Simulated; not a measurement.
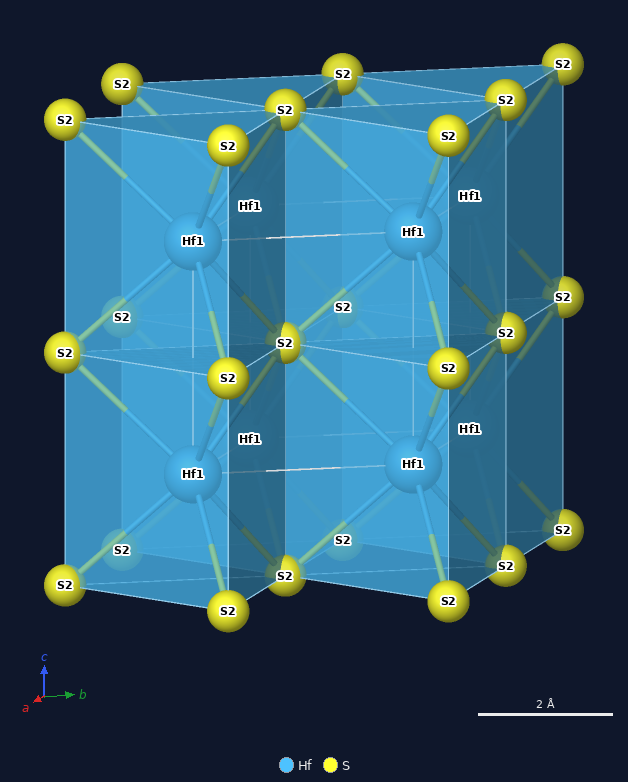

**Figure 1.** The structure as given in the input (polyhedral view of the cell of the calculation, seen slightly off an axis; polyhedra are completed across the faces of the cell; atoms are numbered from 1 in the order of the input).

**HfS: one change and its effect**

System: HfS (2 atoms in the cell).
Method of run 1: DFT PBEsol, scalar-relativistic, plane waves, PAW, PAW set soft_1, no spin polarisation.

The structure derives from a Materials Project entry. Text and figures count atoms from 1; the logs count them from 0 in places.

### Input, run 1
```yaml
crystal:
  lattice:
    - [3.4357, 0.0, 0.0]
    - [-1.71785, 2.9754034798, 0.0]
    - [0.0, 0.0, 3.5455]
  atoms:
    - { symbol: Hf, position: [0.0, 0.0, 0.0] }
    - { symbol: S, position: [0.6666666667, 0.3333333333, 0.5] }
basis:
  ecutwfc: 420
kpoints:
  mp_grid: { grid: [15, 15, 14] }
hamiltonian:
  xc: pbesol
  pseudopotentials: { kind: paw, paw: { folder: soft_1 } }
scf:
  occupations: { method: gaussian, width: 0.15 }
output:
  forces: true
  stress: true
  eigenvalues: true
  write_density: true
  write_potential: true
  elf: true
  volumetric_format: npy
```

Command:
```bash
dft run input.yaml --threads 1 --pin off --max-ram 2048MiB --backend cpu --events-out ev --progress --plain --runs-dir out
```

Hardware: 1 thread of Arm Neoverse V2, 24 GiB of memory available, shared host.

### Output, shortened to warnings, some set-up lines, iterations and results (run 1)
```
Warning: [file] the record states the generating functional pbe (its physics header spells it `PBE`), which answers neither for hamiltonian.xc's functional nor for the pbesol family's — results may be inconsistent (PPs are generated against a specific XC)
Warning: [file] the record states the generating functional pbe (its physics header spells it `PBE`), which answers neither for hamiltonian.xc's functional nor for the pbesol family's — results may be inconsistent (PPs are generated against a specific XC)
Basis set: ecut = 420 eV, 719 PW (Γ), exchange–correlation on 48×48×48 points (8 copies of the dense FFT grid, shifted against one another)
Symmetry: 12 space group operations
k-points: 216 of 3150 (time reversal used)
Initial density: superposition of atomic densities (chi_scale 0.1, normalization cell, long waves kept (reshape's long-wave potential 0.00 eV rms))
[...]
SCF iter   1: F=—  HF=-16487.266525 eV  |F-HF|=—  |Δ(HF+E_count)|=         —  Δρ=4.91e-2  dr2=1.35e0  ethr=3.10e-3  ⟨swp⟩=5.7  Hψ=19444  notcnv=0
SCF iter   2: F=—  HF=-16487.081440 eV  |F-HF|=—  |Δ(HF+E_count)|=   1.85e-1  Δρ=3.21e-2  dr2=6.78e-1  ethr=3.10e-3  ⟨swp⟩=1.6  Hψ=6308  notcnv=0
SCF iter   3: F=—  HF=-16486.897719 eV  |F-HF|=—  |Δ(HF+E_count)|=   1.84e-1  Δρ=7.21e-3  dr2=2.48e-2  ethr=2.12e-3  ⟨swp⟩=2.6  Hψ=7824  notcnv=0
SCF iter   4: F=—  HF=-16486.872744 eV  |F-HF|=—  |Δ(HF+E_count)|=   2.50e-2  Δρ=4.25e-3  dr2=2.92e-3  ethr=7.75e-5  ⟨swp⟩=2.0  Hψ=9852  notcnv=0
SCF iter   5: F=—  HF=-16486.872793 eV  |F-HF|=—  |Δ(HF+E_count)|=   4.91e-5  Δρ=3.73e-4  dr2=5.77e-5  ethr=9.12e-6  ⟨swp⟩=2.0  Hψ=6665  notcnv=0
SCF iter   6: F=—  HF=-16486.872794 eV  |F-HF|=—  |Δ(HF+E_count)|=   1.12e-6  Δρ=9.75e-5  dr2=1.47e-6  ethr=1.80e-7  ⟨swp⟩=2.0  Hψ=6962  notcnv=0
SCF iter   7: F=—  HF=-16486.872794 eV  |F-HF|=—  |Δ(HF+E_count)|=   3.48e-7  Δρ=1.29e-5  dr2=2.61e-8  ethr=3.13e-10  ⟨swp⟩=12.0  Hψ=40919  notcnv=0
SCF iter   8: F=-16486.872794 eV  HF=-16486.872794 eV  |F-HF|=7.53e-10  |Δ(HF+E_count)|=   3.41e-9  Δρ=1.69e-6  dr2=9.07e-10  ethr=8.16e-11  ⟨swp⟩=8.8  Hψ=29499  notcnv=0
SCF 1 converged in 8 iterations: F = -16486.872794 eV  dr2 = 9.07e-10
SCF converged after 8 iterations
Free energy (F): -16486.872794 eV
Harris-Foulkes:  -16486.872794 eV  (|F-HF|=7.53e-10)
Internal energy: -16486.871094 eV  (E = F + TS)
E sigma→0 (E₀):  -16486.871944 eV
Entropy (-TS):   -0.001700 eV (-0.850 meV/atom)
Fermi energy:    16.208978 eV
--- Per-component energies (eV) ---
  E_band       = -40.162548
  E_kinetic    = 513.345125
  E_local      = -7095.576687  (includes V_loc(G=0)·N_el)
  E_nonlocal   = 99.650844
  E_hartree    = 3424.112700
  E_xc         = -352.701938
  E_vxc        = -337.561071  (∫ρ·V_xc dr)
  E_paw        = -8167.119060  (= ΣΔE_a)
  E_vpaw       = -68.244872  (= ΣTr[D̂ρ^β])
  E_aug_tail   = 0.000093  (compensation charges beyond the density's cutoff)
  E_ewald      = -4909.895176
  E_core_change = 1.313006  (= ΣΔE_core)
  E_smearing   = -0.001700  (= −TS)
  E_closure    = 0.000000  (closes the sum)
  Σ components = -16486.872794   (vs F -16486.872794, Δ=0.00e0)
--- Forces (eV/Å), atoms counted from 1 ---
  atom   1  Hf    -0.00000000     0.00000000     0.00000000
  atom   2  S     -0.00000000     0.00000000     0.00000000
  max |Σ_I F_I| component: 1.11e-16 eV/Å
--- Stress (GPa, compression-positive) ---
      -10.655707       0.000000      -0.000000
        0.000000     -10.655707       0.000000
       -0.000000       0.000000     -14.303401
  P = ⅓ Tr σ = -11.8716 GPa (-118.716 kbar)
```

Run 2 used a changed input.

### The two runs side by side

| quantity | run 1 | run 2 |
| --- | --- | --- |
| outcome | converged | converged |
| free energy per atom (eV) | −8243.4364 | −8243.4750 |
| energy per atom, smearing taken to zero (eV) | −8243.4360 | −8243.4744 |
| gap on the mesh (eV) | 0.00 | 0.00 |
| pressure (GPa) | −11.87 | 0.41 |
| volume per atom (Å³) | 18.12 | 16.73 |
| largest force (eV/Å) | 0.000 | 0.000 |
| SCF iterations | 8 | 8 |
| irreducible k-points | 216 | 216 |
| plane waves at Γ | 719 | 659 |
| wall time (shared host) | 18 s | 18 s |

What was changed in the input?

The change (lines with − go, lines with + come):
```diff
-    - [0.0, 0.0, 3.5455]
+    - [0.0, 0.0, 3.2727]
```

With the same functional and potentials, run 2 lies 38.6 meV per atom lower. The pressure goes from −11.87 to 0.41 GPa. The volume per atom goes from 18.12 to 16.73 Å³. The number of SCF iterations is the same. The plane waves at Γ go from 719 to 659.

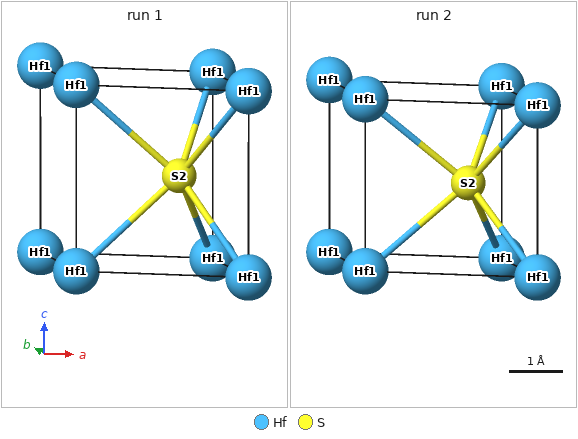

**Figure 2.** The two input geometries at one scale (ball-and-stick view of the cell of the calculation, seen slightly off an axis). No atom moves by more than 0.005 Å relative to the cell. Cell: a = b stay at 3.436 Å, c 3.546 → 3.273 Å (−7.7 %). Volume −7.7 %. Among the contacts that change: Hf1–S2 2.660 → 2.571 Å.

### Output, shortened to warnings, some set-up lines, iterations and results (run 2)
```
Warning: [file] the record states the generating functional pbe (its physics header spells it `PBE`), which answers neither for hamiltonian.xc's functional nor for the pbesol family's — results may be inconsistent (PPs are generated against a specific XC)
Warning: [file] the record states the generating functional pbe (its physics header spells it `PBE`), which answers neither for hamiltonian.xc's functional nor for the pbesol family's — results may be inconsistent (PPs are generated against a specific XC)
Basis set: ecut = 420 eV, 659 PW (Γ), exchange–correlation on 48×48×48 points (8 copies of the dense FFT grid, shifted against one another)
Symmetry: 12 space group operations
k-points: 216 of 3150 (time reversal used)
Initial density: superposition of atomic densities (chi_scale 0.1, normalization cell, long waves kept (reshape's long-wave potential 0.00 eV rms))
[...]
SCF iter   1: F=—  HF=-16487.280982 eV  |F-HF|=—  |Δ(HF+E_count)|=         —  Δρ=4.91e-2  dr2=1.09e0  ethr=3.10e-3  ⟨swp⟩=5.6  Hψ=19896  notcnv=0
SCF iter   2: F=—  HF=-16487.044716 eV  |F-HF|=—  |Δ(HF+E_count)|=   2.36e-1  Δρ=2.56e-2  dr2=2.81e-1  ethr=3.10e-3  ⟨swp⟩=2.0  Hψ=6902  notcnv=0
SCF iter   3: F=—  HF=-16486.968239 eV  |F-HF|=—  |Δ(HF+E_count)|=   7.65e-2  Δρ=6.05e-3  dr2=9.13e-3  ethr=8.78e-4  ⟨swp⟩=2.0  Hψ=7812  notcnv=0
SCF iter   4: F=—  HF=-16486.949316 eV  |F-HF|=—  |Δ(HF+E_count)|=   1.89e-2  Δρ=2.46e-3  dr2=1.32e-3  ethr=2.85e-5  ⟨swp⟩=2.7  Hψ=10363  notcnv=0
SCF iter   5: F=—  HF=-16486.950070 eV  |F-HF|=—  |Δ(HF+E_count)|=   7.54e-4  Δρ=6.15e-4  dr2=1.69e-4  ethr=4.11e-6  ⟨swp⟩=2.0  Hψ=6870  notcnv=0
SCF iter   6: F=—  HF=-16486.949943 eV  |F-HF|=—  |Δ(HF+E_count)|=   1.27e-4  Δρ=9.36e-5  dr2=1.24e-6  ethr=5.28e-7  ⟨swp⟩=2.0  Hψ=7788  notcnv=0
SCF iter   7: F=—  HF=-16486.949933 eV  |F-HF|=—  |Δ(HF+E_count)|=   1.05e-5  Δρ=2.64e-5  dr2=1.42e-7  ethr=3.13e-10  ⟨swp⟩=13.0  Hψ=44275  notcnv=0
SCF iter   8: F=-16486.949932 eV  HF=-16486.949932 eV  |F-HF|=1.42e-10  |Δ(HF+E_count)|=   2.93e-8  Δρ=1.54e-6  dr2=3.08e-10  ethr=3.13e-10  ⟨swp⟩=9.2  Hψ=29410  notcnv=0
SCF 1 converged in 8 iterations: F = -16486.949932 eV  dr2 = 3.08e-10
SCF converged after 8 iterations
Free energy (F): -16486.949932 eV
Harris-Foulkes:  -16486.949932 eV  (|F-HF|=1.42e-10)
Internal energy: -16486.947783 eV  (E = F + TS)
E sigma→0 (E₀):  -16486.948858 eV
Entropy (-TS):   -0.002150 eV (-1.075 meV/atom)
Fermi energy:    17.539153 eV
--- Per-component energies (eV) ---
  E_band       = 11.532429
  E_kinetic    = 519.496310
  E_local      = -6889.384627  (includes V_loc(G=0)·N_el)
  E_nonlocal   = 100.093264
  E_hartree    = 3346.233887
  E_xc         = -354.998190
  E_vxc        = -340.577008  (∫ρ·V_xc dr)
  E_paw        = -8168.246356  (= ΣΔE_a)
  E_vpaw       = -70.562833  (= ΣTr[D̂ρ^β])
  E_aug_tail   = 0.000082  (compensation charges beyond the density's cutoff)
  E_ewald      = -5041.455158
  E_core_change = 1.313006  (= ΣΔE_core)
  E_smearing   = -0.002150  (= −TS)
  E_closure    = 0.000000  (closes the sum)
  Σ components = -16486.949932   (vs F -16486.949932, Δ=0.00e0)
--- Forces (eV/Å), atoms counted from 1 ---
  atom   1  Hf     0.00000000     0.00000000     0.00000000
  atom   2  S      0.00000000     0.00000000     0.00000000
  max |Σ_I F_I| component: 3.70e-17 eV/Å
--- Stress (GPa, compression-positive) ---
       -3.200533       0.000000       0.000000
       -0.000000      -3.200533       0.000000
        0.000000       0.000000       7.620668
  P = ⅓ Tr σ = 0.4065 GPa (4.065 kbar)
```

For both runs: Warnings: the PAW datasets were made with another functional. Spin–orbit coupling is left out, which matters for Hf. For run 1: The cell is under a tension of 11.9 GPa at this level, so it is not at its equilibrium volume.
